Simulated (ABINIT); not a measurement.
```cif
data_structure
_symmetry_space_group_name_H-M 'P 1'
_symmetry_Int_Tables_number 1
_cell_length_a 3.9501
_cell_length_b 3.9501
_cell_length_c 12.7909
_cell_angle_alpha 90.000
_cell_angle_beta 90.000
_cell_angle_gamma 90.000
_cell_volume 199.58
loop_
_atom_site_label
_atom_site_type_symbol
_atom_site_fract_x
_atom_site_fract_y
_atom_site_fract_z
_atom_site_occupancy
Ba1 Ba 0.00000 0.00000 0.00000 1
Ba2 Ba 0.50000 0.50000 0.50000 1
Rh1 Rh 0.50000 0.00000 0.25000 1
Rh2 Rh 0.00000 0.50000 0.75000 1
Rh3 Rh 0.00000 0.50000 0.25000 1
Rh4 Rh 0.50000 0.00000 0.75000 1
P1 P 0.00000 0.00000 0.34907 1
P2 P 0.50000 0.50000 0.84907 1
P3 P 0.00000 0.00000 0.65093 1
P4 P 0.50000 0.50000 0.15093 1
```

Space group I4/mmm; a structure from a database of computed crystals, not necessarily the ambient phase; not relaxed (largest force 0.4 eV/Å).

Level of theory: ABINIT Kohn-Sham DFT of a periodic cell, PBE, JTH PAW PBE v2.0 (ABINIT 10.8.3).

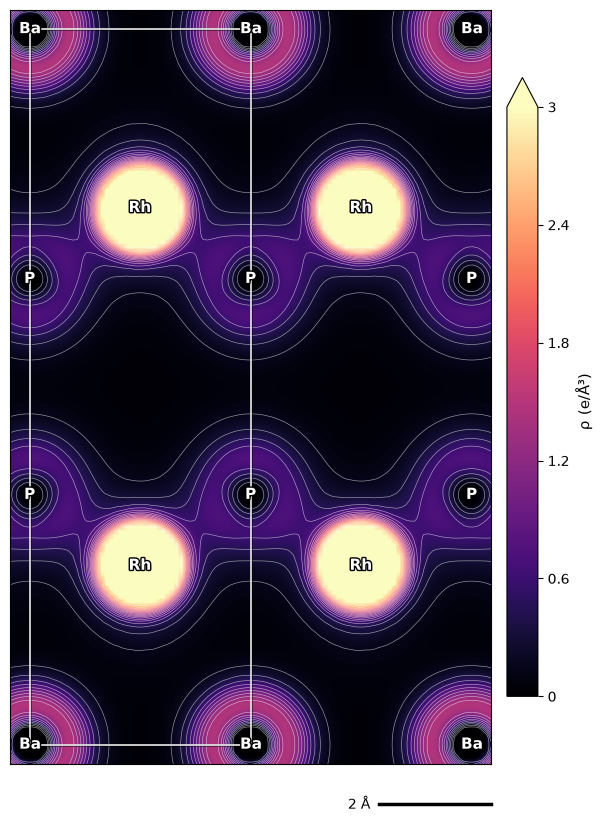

BaP2Rh2. Valence electron density on the (100) plane of the conventional cell.

The density is the valence pseudo-density of a PAW calculation; it isn't the true density close to the nuclei.

Q: Read the bonding off the picture.

A:
- The section cuts through Ba, Rh and P sites.
- P–Rh (2.35 Å): ρ at the midpoint is about 0.63 e/Å³.
- Between the atoms the lowest density in this plane is 0.04 e/Å³.

Run time: the PBE single point behind this (5 atoms in its input) needed 7.4 min on one thread of Arm Neoverse V1. Command: `abinit run.abi > log 2>&1`. The host was shared with other jobs, which can slow a run.
